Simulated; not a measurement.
# Single-point calculation, with input and output: GaN (part 1 of 2)

GaN (slab, 36 atoms in the cell), computed with DFT PBEsol, scalar-relativistic, plane waves, PAW, no spin polarisation.

The structure derives from an entry of the Crystallography Open Database. It belongs to a series of runs on one base structure; here: (2 0 1) slab cut from the bulk. Figures and captions count atoms from 1; the log counts them from 0 in places.

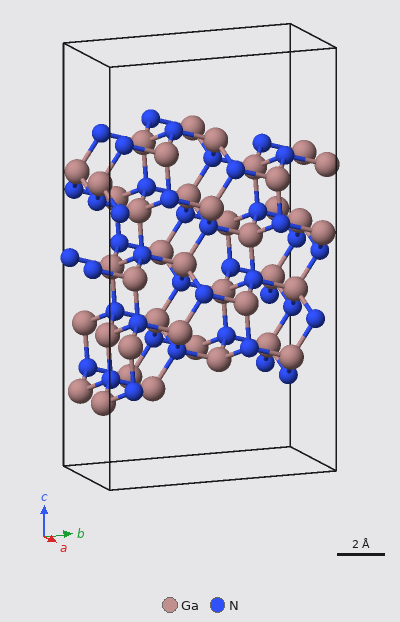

The input geometry (ball-and-stick view of the 2 × 1 repeat of the cell, with the vacuum cut short, seen slightly off an axis). An atom can appear more than once, as a periodic image.

**Results in brief**

```json
{"quantity": "outcome", "value": "converged"}
{"quantity": "electrons treated", "value": "324"}
{"quantity": "free energy", "value": "−74197.1201 eV"}
{"quantity": "work function, top face", "value": "6.73 eV"}
{"quantity": "work function, bottom face", "value": "4.14 eV"}
{"quantity": "Fermi energy", "value": "1.816 eV"}
{"quantity": "gap on the k-point mesh", "value": "none (metallic)"}
{"quantity": "work function (upper face)", "value": "6.73 eV"}
{"quantity": "largest force (length of the vector)", "value": "2.781 eV/Å"}
{"quantity": "hardware", "value": "4 threads of Intel Xeon (Granite Rapids), 192 GiB of memory available, shared host"}
{"quantity": "wall time", "value": "88 s (CPU time 5.7 min)"}
{"quantity": "peak memory", "value": "4.1 GiB"}
```

**Notes**

Notes on the run: the k-point mesh lowers the symmetry that the run can use; the exchange-correlation potential is rough where the density is thin.

**The input**
```yaml
crystal:
  lattice:
    - [3.1825784893, 0.0, 0.0]
    - [-1.5912892447, 10.7308517271, 0.0]
    - [0.0, 0.0, 26.3784883647]
  atoms:
    - { symbol: Ga, position: [0.5111832993, 0.0223665986, 0.284322585] }
    - { symbol: Ga, position: [0.1389320787, 0.2778641573, 0.2927376767] }
    - { symbol: "N", position: [0.423241689, 0.8464833781, 0.3033379213] }
    - { symbol: "N", position: [0.0509904684, 0.1019809368, 0.311753013] }
    - { symbol: Ga, position: [0.2776759754, 0.5553519508, 0.3348131352] }
    - { symbol: Ga, position: [0.9054247548, 0.8108495095, 0.343228227] }
    - { symbol: "N", position: [0.1897343652, 0.3794687303, 0.3538284715] }
    - { symbol: "N", position: [0.8174831445, 0.634966289, 0.3622435632] }
    - { symbol: Ga, position: [0.0441686515, 0.088337303, 0.3853036855] }
    - { symbol: Ga, position: [0.6719174309, 0.3438348617, 0.3937187772] }
    - { symbol: "N", position: [0.9562270413, 0.9124540825, 0.4043190218] }
    - { symbol: "N", position: [0.5839758206, 0.1679516412, 0.4127341135] }
    - { symbol: Ga, position: [0.8106613276, 0.6213226553, 0.4357942357] }
    - { symbol: Ga, position: [0.438410107, 0.876820214, 0.4442093275] }
    - { symbol: "N", position: [0.7227197174, 0.4454394347, 0.454809572] }
    - { symbol: "N", position: [0.3504684967, 0.7009369934, 0.4632246638] }
    - { symbol: Ga, position: [0.5771540037, 0.1543080075, 0.486284786] }
    - { symbol: Ga, position: [0.2049027831, 0.4098055662, 0.4946998777] }
    - { symbol: "N", position: [0.4892123935, 0.9784247869, 0.5053001223] }
    - { symbol: "N", position: [0.1169611728, 0.2339223457, 0.513715214] }
    - { symbol: Ga, position: [0.3436466798, 0.6872933597, 0.5367753362] }
    - { symbol: Ga, position: [0.9713954592, 0.9427909184, 0.545190428] }
    - { symbol: "N", position: [0.2557050696, 0.5114101392, 0.5557906725] }
    - { symbol: "N", position: [0.8834538489, 0.7669076979, 0.5642057643] }
    - { symbol: Ga, position: [0.1101393559, 0.2202787119, 0.5872658865] }
    - { symbol: Ga, position: [0.7378881353, 0.4757762706, 0.5956809782] }
    - { symbol: "N", position: [0.0221977457, 0.0443954914, 0.6062812228] }
    - { symbol: "N", position: [0.649946525, 0.2998930501, 0.6146963145] }
    - { symbol: Ga, position: [0.8766320321, 0.7532640641, 0.6377564368] }
    - { symbol: Ga, position: [0.5043808114, 0.0087616228, 0.6461715285] }
    - { symbol: "N", position: [0.7886904218, 0.5773808436, 0.656771773] }
    - { symbol: "N", position: [0.4164392011, 0.8328784023, 0.6651868648] }
    - { symbol: Ga, position: [0.6431247082, 0.2862494163, 0.688246987] }
    - { symbol: Ga, position: [0.2708734875, 0.541746975, 0.6966620787] }
    - { symbol: "N", position: [0.5551830979, 0.1103661958, 0.7072623233] }
    - { symbol: "N", position: [0.1829318773, 0.3658637545, 0.715677415] }
basis:
  ecutwfc: 420
kpoints:
  mp_grid: { grid: [8, 3, 1] }
hamiltonian:
  xc: pbesol
scf:
  occupations: { method: gaussian, width: 0.05 }
output:
  forces: true
  stress: true
  eigenvalues: true
  write_density: true
  write_potential: true
  elf: true
  volumetric_format: npy
efield:
  axis: 3
  dipole_correction: true
  ramp_width: 0.04
```

Command:
```bash
dft run input.yaml --threads 4 --pin off --max-ram 10240MiB --backend cpu --events-out ev --progress --plain --runs-dir out
```

**Log**
```
Warning: crystal.symmetry: narrowed to the stabiliser of the k-point mesh — unitary ops 2 → 1; excluded 1 operation that carries a point of the 8×3×1 mesh (shift [0, 0, 0]) off the mesh (the run samples exactly the mesh kpoints.mp_grid names, as under crystal.symmetry.detect: false, and its converged state has the mesh's symmetry, not the crystal's; ε∞, the Born charges and the force constants of a linear response (`dielectric:` by the response, `phonons.method: dfpt`) are averaged over those of the crystal's operations that the state keeps within a tolerance, where `mesh_tensors`, `unaveraged_element` or `gamma_mean_max_change_ev_ang2` stands beside them; a row that `dielectric.field_direction` solves alone is averaged likewise, with nothing beside; a Γ-centred mesh of equal divisions is mapped onto itself by every operation and keeps the whole group, as does a half-shifted one under kpoints.further_shifts: images)
Engine: dft, x86_64-unknown-linux-gnu
Pseudopotentials: kind: paw
Pseudopotential: Ga, paw, valence charge 13, recommended cutoff 420 eV (normal), Ga.paw
Pseudopotential: N, paw, valence charge 5, recommended cutoff 420 eV (normal), N.paw
Functional definition: PBEsol
  exchange = pbesol_x
  correlation = pbesol_c
Crystal: 36 atoms, lattice volume = 900.872 Å³
Basis set: ecut = 420 eV, 17643 PW (Γ), exchange–correlation on 48×150×360 points (8 copies of the dense FFT grid, shifted against one another)
Bands: 198, of which v1, the nominal top of the filled ones, is band 162 counted from 1 (161 counted from 0)
Symmetry: 1 space group operations
k-points: 13 of 24 (time reversal used)
Non-local potential: Ga, projectors of the file, l = 0: 2, l = 1: 2, l = 2: 3, l = 3: 1
Non-local potential: N, projectors of the file, l = 0: 2, l = 1: 2, l = 2: 1
PAW form: soft (Blöchl's): semilocal exchange-correlation on the pseudo side does not see the compensation charge
PAW frozen core: Ga, regenerated for the run's functional, and the local potential with it (the file was generated under x = pbe(κ = 0.804, μ = 0.2195149727645171), c = pbe(β = 0.06672455060314922))
PAW frozen core: N, regenerated for the run's functional, and the local potential with it (the file was generated under x = pbe(κ = 0.804, μ = 0.2195149727645171), c = pbe(β = 0.06672455060314922))
PAW one-centre angular grid: Ga, 590 points (default); XC on 64 Gauss nodes
PAW one-centre angular grid: N, 110 points (default); XC on 64 Gauss nodes
Initial density: superposition of atomic densities (neutral atoms: chi_scale 0, normalization atom), corrected by the library's trained network
Initial wavefunctions: pseudopotential atomic-orbital guess
Functional: x = pbesol(κ = 0.804, μ = 0.12345679012345678), c = pbesol(β = 0.046)
SCF iter   1: F=—  HF=-74197.705666 eV  |F-HF|=—  |Δ(HF+E_count)|=         —  Δρ=1.21e-2  dr2=1.28e1  ethr=1.77e-3  p=-0.305 e·Å  D=-6.13e-2 V/Å  ΔV_dip=1.62 eV  dr2_dipole=8.27e0  V_vac-E_F(+/−)=6.40/4.78 eV  ⟨swp⟩=6.3  Hψ=10306  notcnv=0  defer=317
efield: sawtooth ramp at fractional position 0.9800 (placed from the atoms, in the widest stretch of the axis that holds none; the zero of the levels goes with the place), width 0.0400; the density the first Hamiltonian is built on has a dipole p = -0.305 e·Å; the dipole correction subtracts the counter field D = -6.13e-2 V/Å, which shifts the + side's vacuum level by +1.62 eV against the − side's; the planar-averaged density in the ramp window peaks in size at 8.3e-6 e/Å³
preconditioner: auto → LDOS  [metal: Δε(μ)=0.008 eV  Ē_g=15.660 eV  σ=0.050 eV  W_gap=0.10  n_scr=180 (ndim 8)  ℏωp=22.3 eV  f_vac=0.500  D(μ)=12.72/eV (n_scr^D=56)  β→1.0]
SCF iter   2: F=—  HF=-74234.301082 eV  |F-HF|=—  |Δ(HF+E_count)|=    3.66e1  Δρ=8.51e-2  dr2=1.70e3  ethr=1.77e-3  p=-1.716 e·Å  D=-3.45e-1 V/Å  ΔV_dip=9.09 eV  dr2_dipole=1.52e3  V_vac-E_F(+/−)=8.10/-0.99 eV  ⟨swp⟩=5.2  Hψ=5745  notcnv=0  defer=368  recentre
SCF iter   3: F=—  HF=-74197.472851 eV  |F-HF|=—  |Δ(HF+E_count)|=    3.68e1  Δρ=8.63e-3  dr2=7.63e0  ethr=1.77e-3  p=-0.342 e·Å  D=-6.87e-2 V/Å  ΔV_dip=1.81 eV  dr2_dipole=5.16e0  V_vac-E_F(+/−)=6.47/4.65 eV  ⟨swp⟩=3.8  Hψ=5269  notcnv=0  defer=395
SCF iter   4: F=—  HF=-74197.252481 eV  |F-HF|=—  |Δ(HF+E_count)|=   2.20e-1  Δρ=4.91e-3  dr2=1.43e0  ethr=1.77e-3  p=-0.375 e·Å  D=-7.54e-2 V/Å  ΔV_dip=1.99 eV  dr2_dipole=8.60e-1  V_vac-E_F(+/−)=6.54/4.56 eV  ⟨swp⟩=1.1  Hψ=2965  notcnv=0  defer=396
SCF iter   5: F=—  HF=-74197.183442 eV  |F-HF|=—  |Δ(HF+E_count)|=   6.90e-2  Δρ=2.93e-3  dr2=8.18e-1  ethr=4.42e-4  p=-0.422 e·Å  D=-8.47e-2 V/Å  ΔV_dip=2.23 eV  dr2_dipole=5.29e-1  V_vac-E_F(+/−)=6.59/4.36 eV  ⟨swp⟩=2.5  Hψ=2598  notcnv=0  defer=404
SCF iter   6: F=—  HF=-74197.138003 eV  |F-HF|=—  |Δ(HF+E_count)|=   4.54e-2  Δρ=2.50e-3  dr2=1.61e-1  ethr=2.53e-4  p=-0.438 e·Å  D=-8.81e-2 V/Å  ΔV_dip=2.32 eV  dr2_dipole=5.14e-2  V_vac-E_F(+/−)=6.63/4.31 eV  ⟨swp⟩=2.4  Hψ=3145  notcnv=0  defer=399
SCF iter   7: F=—  HF=-74197.125446 eV  |F-HF|=—  |Δ(HF+E_count)|=   1.26e-2  Δρ=2.45e-3  dr2=1.04e-1  ethr=4.96e-5  p=-0.451 e·Å  D=-9.07e-2 V/Å  ΔV_dip=2.39 eV  dr2_dipole=2.16e-3  V_vac-E_F(+/−)=6.66/4.27 eV  ⟨swp⟩=2.3  Hψ=2944  notcnv=0  defer=395
SCF iter   8: F=—  HF=-74197.128682 eV  |F-HF|=—  |Δ(HF+E_count)|=   3.24e-3  Δρ=1.95e-3  dr2=9.44e-2  ethr=3.20e-5  p=-0.482 e·Å  D=-9.67e-2 V/Å  ΔV_dip=2.55 eV  dr2_dipole=2.74e-3  V_vac-E_F(+/−)=6.69/4.14 eV  ⟨swp⟩=2.0  Hψ=2805  notcnv=0  defer=395
SCF iter   9: F=—  HF=-74197.121050 eV  |F-HF|=—  |Δ(HF+E_count)|=   7.63e-3  Δρ=1.03e-3  dr2=5.74e-2  ethr=2.91e-5  p=-0.484 e·Å  D=-9.73e-2 V/Å  ΔV_dip=2.57 eV  dr2_dipole=3.30e-2  V_vac-E_F(+/−)=6.70/4.14 eV  ⟨swp⟩=2.0  Hψ=2600  notcnv=0  defer=395
SCF iter  10: F=—  HF=-74197.120573 eV  |F-HF|=—  |Δ(HF+E_count)|=   4.77e-4  Δρ=8.73e-4  dr2=4.88e-2  ethr=1.77e-5  p=-0.490 e·Å  D=-9.83e-2 V/Å  ΔV_dip=2.59 eV  dr2_dipole=3.18e-2  V_vac-E_F(+/−)=6.72/4.13 eV  ⟨swp⟩=1.7  Hψ=2228  notcnv=0  defer=395
SCF iter  11: F=—  HF=-74197.120329 eV  |F-HF|=—  |Δ(HF+E_count)|=   2.44e-4  Δρ=4.82e-4  dr2=3.53e-3  ethr=1.51e-5  p=-0.488 e·Å  D=-9.80e-2 V/Å  ΔV_dip=2.59 eV  dr2_dipole=5.51e-4  V_vac-E_F(+/−)=6.72/4.14 eV  ⟨swp⟩=2.2  Hψ=2846  notcnv=0  defer=394
SCF iter  12: F=—  HF=-74197.120085 eV  |F-HF|=—  |Δ(HF+E_count)|=   2.44e-4  Δρ=4.39e-4  dr2=3.12e-3  ethr=1.09e-6  p=-0.489 e·Å  D=-9.82e-2 V/Å  ΔV_dip=2.59 eV  dr2_dipole=1.28e-3  V_vac-E_F(+/−)=6.73/4.14 eV  ⟨swp⟩=2.0  Hψ=3526  notcnv=0  defer=394
SCF iter  13: F=—  HF=-74197.120134 eV  |F-HF|=—  |Δ(HF+E_count)|=   4.92e-5  Δρ=3.09e-4  dr2=4.05e-3  ethr=9.61e-7  p=-0.490 e·Å  D=-9.85e-2 V/Å  ΔV_dip=2.60 eV  dr2_dipole=2.45e-3  V_vac-E_F(+/−)=6.73/4.14 eV  ⟨swp⟩=2.0  Hψ=2299  notcnv=0  defer=394
SCF iter  14: F=—  HF=-74197.120117 eV  |F-HF|=—  |Δ(HF+E_count)|=   1.65e-5  Δρ=1.95e-4  dr2=2.22e-3  ethr=9.61e-7  p=-0.490 e·Å  D=-9.85e-2 V/Å  ΔV_dip=2.60 eV  dr2_dipole=1.46e-3  V_vac-E_F(+/−)=6.74/4.14 eV  ⟨swp⟩=1.1  Hψ=2181  notcnv=0  defer=394
SCF iter  15: F=—  HF=-74197.120129 eV  |F-HF|=—  |Δ(HF+E_count)|=   1.19e-5  Δρ=7.66e-5  dr2=2.02e-4  ethr=6.84e-7  p=-0.490 e·Å  D=-9.84e-2 V/Å  ΔV_dip=2.60 eV  dr2_dipole=8.25e-5  V_vac-E_F(+/−)=6.74/4.14 eV  ⟨swp⟩=1.9  Hψ=2231  notcnv=0  defer=394
SCF iter  16: F=—  HF=-74197.120134 eV  |F-HF|=—  |Δ(HF+E_count)|=   4.94e-6  Δρ=5.72e-5  dr2=5.89e-5  ethr=6.22e-8  p=-0.490 e·Å  D=-9.83e-2 V/Å  ΔV_dip=2.59 eV  dr2_dipole=5.90e-8  V_vac-E_F(+/−)=6.73/4.14 eV  ⟨swp⟩=2.0  Hψ=3146  notcnv=0  defer=394
SCF iter  17: F=—  HF=-74197.120083 eV  |F-HF|=—  |Δ(HF+E_count)|=   5.11e-5  Δρ=5.34e-5  dr2=5.40e-5  ethr=1.82e-8  p=-0.489 e·Å  D=-9.83e-2 V/Å  ΔV_dip=2.59 eV  dr2_dipole=3.99e-6  V_vac-E_F(+/−)=6.73/4.14 eV  ⟨swp⟩=2.0  Hψ=3489  notcnv=0  defer=394
SCF iter  18: F=—  HF=-74197.120082 eV  |F-HF|=—  |Δ(HF+E_count)|=   9.20e-7  Δρ=3.37e-5  dr2=2.02e-5  ethr=1.67e-8  p=-0.489 e·Å  D=-9.83e-2 V/Å  ΔV_dip=2.59 eV  dr2_dipole=4.50e-7  V_vac-E_F(+/−)=6.73/4.14 eV  ⟨swp⟩=2.0  Hψ=2218  notcnv=0  defer=394
SCF iter  19: F=—  HF=-74197.120084 eV  |F-HF|=—  |Δ(HF+E_count)|=   1.65e-6  Δρ=1.69e-5  dr2=4.97e-6  ethr=6.24e-9  p=-0.489 e·Å  D=-9.83e-2 V/Å  ΔV_dip=2.59 eV  dr2_dipole=1.10e-7  V_vac-E_F(+/−)=6.73/4.14 eV  ⟨swp⟩=2.0  Hψ=2623  notcnv=0  defer=394
SCF iter  20: F=—  HF=-74197.120085 eV  |F-HF|=—  |Δ(HF+E_count)|=   9.28e-7  Δρ=9.78e-6  dr2=1.72e-6  ethr=1.53e-9  p=-0.489 e·Å  D=-9.83e-2 V/Å  ΔV_dip=2.59 eV  dr2_dipole=1.99e-7  V_vac-E_F(+/−)=6.73/4.14 eV  ⟨swp⟩=2.0  Hψ=3500  notcnv=0  defer=394
SCF iter  21: F=—  HF=-74197.120085 eV  |F-HF|=—  |Δ(HF+E_count)|=   3.51e-7  Δρ=5.42e-6  dr2=4.48e-7  ethr=5.31e-10  p=-0.489 e·Å  D=-9.83e-2 V/Å  ΔV_dip=2.59 eV  dr2_dipole=1.06e-10  V_vac-E_F(+/−)=6.73/4.14 eV  ⟨swp⟩=2.0  Hψ=2437  notcnv=0  defer=394
SCF iter  22: F=—  HF=-74197.120085 eV  |F-HF|=—  |Δ(HF+E_count)|=   5.41e-7  Δρ=4.48e-6  dr2=4.01e-7  ethr=1.38e-10  p=-0.489 e·Å  D=-9.83e-2 V/Å  ΔV_dip=2.59 eV  dr2_dipole=8.93e-9  V_vac-E_F(+/−)=6.73/4.14 eV  ⟨swp⟩=2.0  Hψ=3080  notcnv=0  defer=394
SCF iter  23: F=-74197.120086 eV  HF=-74197.120086 eV  |F-HF|=1.66e-7  |Δ(HF+E_count)|=   1.49e-7  Δρ=2.21e-6  dr2=9.39e-8  ethr=3.09e-11  p=-0.489 e·Å  D=-9.83e-2 V/Å  ΔV_dip=2.59 eV  dr2_dipole=5.09e-10  V_vac-E_F(+/−)=6.73/4.14 eV  ⟨swp⟩=24.2  Hψ=25487  notcnv=0
SCF 1 converged in 23 iterations: F = -74197.120086 eV  dr2 = 9.39e-8
  greatest PAW one-centre occupation: 0.996 electrons in one spin orbital (limit 2), on the Ga atom at site 0 (counted from 0), in its partial waves of l = 2
```

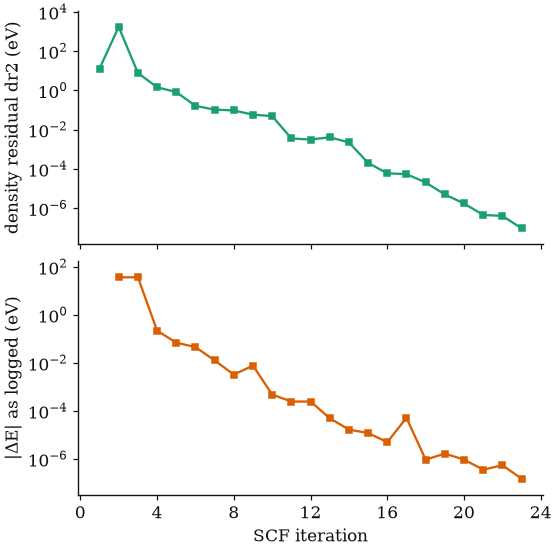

Convergence of the self-consistent field: density residual dr2 and size of the energy change against the SCF iteration. The residual comes down, with one marked jump up, by a factor of about 150, at step 2.

```
WARN: The output density's exchange-correlation potential varies sharply where the density is thin. Do not read a vacuum level from v_tot or v_xc, or from such a field of the output density. On a cell that repeats whose density bears no net charge and no dipole along the vacuum's axis use v_es (v_loc + v_h of the components); under efield.dipole_correction with no amplitude use v_es + v_field, which holds any external_charges[].barrier, or the levels of the report's work_function block, which leave it out; under a non-zero efield.amplitude the vacuum is tilted and has no level; on a cell that repeats and bears such a dipole with no correction it is tilted too, and efield.dipole_correction with no amplitude gives each side of its ramp a level where efield: is served; in a cell that repeats whose density bears a net charge (total_charge, or a fill off its count) it is curved and has none; of a slab under crystal.periodic whose density bears no net charge use v_es, which has a level on each side, short of where the two are joined; of another it falls or rises all the way out and has none; of a slab beside external_charges read slab_vacuum_level instead, which it has where they leave it neutral. The grid or the basis barely resolves most such structure, and the values can differ between equally converged runs; as a rule a tighter scf.convergence.dr2_threshold does not remove it. Where the density itself ripples (under the LDA too) a higher basis.ecutwfc lessens it. The files hold the spikes' plane waves up to the density's cutoff. Files: v_tot_of_output_density and the like, and their columns of v_z.tsv (output.write_potential); v_xc_of_output_density and the like, and their columns of v_comp_z.tsv (output.write_potential_components). Measured: with its Gaussian average of σ = 0.25 Å subtracted twice, the exchange-correlation potential is over 0.1 eV at 146 of the grid points where the equally averaged density (valence and model cores) is under 1e-3 e/Å³, and 0.242 eV at the most among them, at an averaged density of 2.2e-7 e/Å³. The input density's (outcome.potential() and, of a run that writes arrays, v_tot and v_xc) is over 0.1 eV, so measured, at 547 points of its own thin density, 0.398 eV at the most. See output.write_potential in the manual, Limitations
SCF converged after 23 iterations
Free energy (F): -74197.120086 eV
Harris-Foulkes:  -74197.120086 eV  (|F-HF|=1.66e-7)
Internal energy: -74197.095101 eV  (E = F + TS)
E sigma→0 (E₀):  -74197.107593 eV
Entropy (-TS):   -0.024985 eV (-0.694 meV/atom)
Fermi energy:    1.816450 eV
Dipole field:    D = -0.098292 V/Å  (p = -0.489353 e·Å, saw-weighted, corrected)
Work function:   Φ+ = 6.7325 eV   Φ− = 4.1397 eV
Levels:          The Fermi level and band energies are counted from a zero that moves with the ramp; work functions are not
--- Per-component energies (eV) ---
  E_band       = -2918.874709
  E_kinetic    = 4410.898488
  E_local      = -400359.853001  (includes V_loc(G=0)·N_el)
  E_nonlocal   = 8552.295057
  E_hartree    = 197360.529112
  E_xc         = -2286.144398
  E_vxc        = -2392.260332  (∫ρ·V_xc dr)
  E_paw        = -37354.104585  (= ΣΔE_a)
  E_vpaw       = -7847.459938  (= ΣTr[D̂ρ^β])
  E_aug_tail   = 0.000631  (compensation charges beyond the density's cutoff)
  E_efield     = 0.024050  (sawtooth field / dipole correction)
  E_vefield    = -3.501723  (∫n·V_field dr)
  E_ewald      = 155463.220167
  E_core_change = 16.039380  (= ΣΔE_core)
  E_smearing   = -0.024985  (= −TS)
  E_closure    = -0.000000  (closes the sum)
  Σ components = -74197.120086   (vs F -74197.120086, Δ=0.00e0)
```
